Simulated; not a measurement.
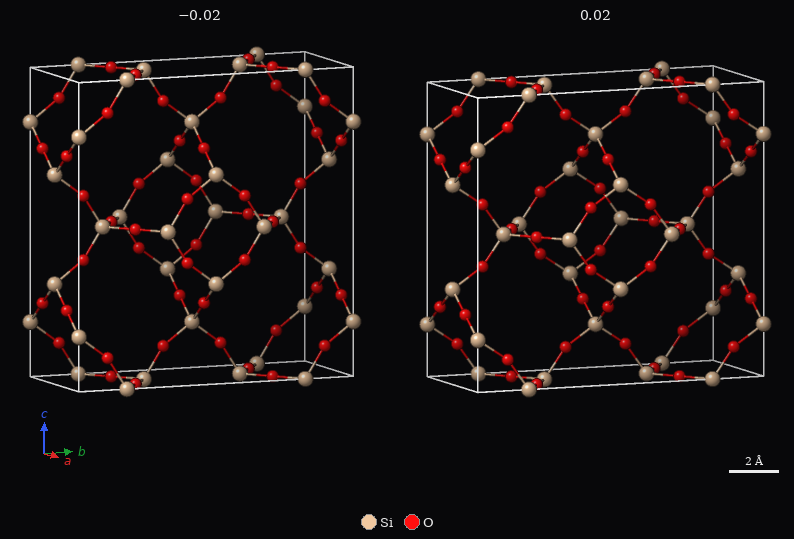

Crystalline SiO2 (set up in I4/mmm), under biaxial strain in the a–b plane (c and atoms relaxed), with energies (extrapolated to zero smearing) counted from the relaxed crystal, which is the row at zero. The picture shows the first and the last member. A ball-and-stick model of the conventional cell (4 times the calculation's cell), seen slightly off an axis. Lengths and directions refer to the drawn axes.

Computed with an electronic-structure code: DFT LDA, scalar-relativistic, plane waves, PAW. (plane-wave cutoff 420 eV; k-point mesh 6 × 6 × 6; occupations gaussian; smearing width 0.02 eV; no spin polarisation; force threshold 0.008 eV/Å)

```
strain  energy (meV/atom)  a (Å)   b (Å)   c (Å)  band gap (eV)
 −0.02               8.30  5.110  12.350  12.907           5.30
 −0.01                  ?      ?       ?       ?              ?
   0.0               0.00  5.215  12.602  12.602           5.35
  0.01               2.06  5.267  12.728  12.447           5.31
  0.02               8.13  5.319  12.854  12.293           5.26
```

**One row is withheld. What does the calculation give there?**

A parabola through three neighbouring rows (−0.02, 0.0, 0.01) gives, with Lagrange weights, (0.3333)(8.30) + (1.0000)(0.00) + (−0.3333)(2.06) = 2.08 meV/atom. The calculation gives 2.07 meV/atom (a = 5.163 Å, b = 12.476 Å, c = 12.755 Å). The estimate is 0.01 meV/atom too high. For the gap a parabola through the rows −0.02, 0.0, 0.01 gives 5.35 eV, and the calculation 5.33 eV (semilocal gaps, lower than measured ones as a rule). From the first member to the last: O–Si 1.579 → 1.615 Å, O–Si 1.590 → 1.603 Å.

The whole series:

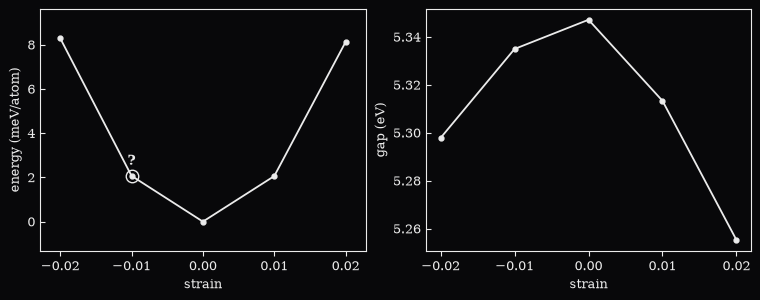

Whether another phase lies lower wasn't checked.

Wall-clock times with 12 atoms in the input, where recorded: LDA single point, 4.8 s on 2 threads of Intel Xeon Platinum 8488C (Sapphire Rapids); LDA cell relaxation (4 runs), 98 s to 1.7 min each on 2 threads of Arm Neoverse V1. Launch command: `dft run input.yaml --threads 2 --pin off --max-ram 5120MiB --backend cpu --events-out ev --progress --plain --runs-dir out`. Each time covers all that its run computed. The hosts were shared, and the program was a development build.
